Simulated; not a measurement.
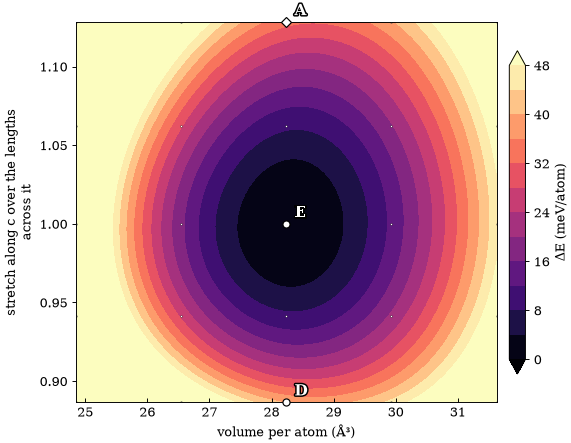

InSb (Imm2, No. 44; 2 atoms in the cell). The energy is mapped over volume and the cell's shape. First axis: volume per atom. Second axis: stretch along c over the lengths across it, relative to the relaxed cell. Nothing is relaxed (fractional coordinates fixed). The scan uses a 5 × 5 grid. Points are written as (first, second). All energies are given in meV/atom relative to the lowest grid point. Level of theory: DFT PBE, scalar-relativistic, plane waves, PAW. Settings: cutoff 420 eV, k-mesh 18×18×18, gaussian smearing 0.15 eV, no spin polarisation.

Drawn: filled contours, dots at the grid points, one colour for all values above the top of the scale, lettered points. Between grid points the surface is interpolated.

> Rank the lettered points by energy, lowest first.

E (0 meV/atom), A (33 meV/atom), D (40 meV/atom).

PAW datasets: the set soft_1.

Cost: the run behind this (2 atoms in its input) needed 29 min of wall time on 2 threads of Arm Neoverse N1. The host was shared with other jobs. The program was a development build.
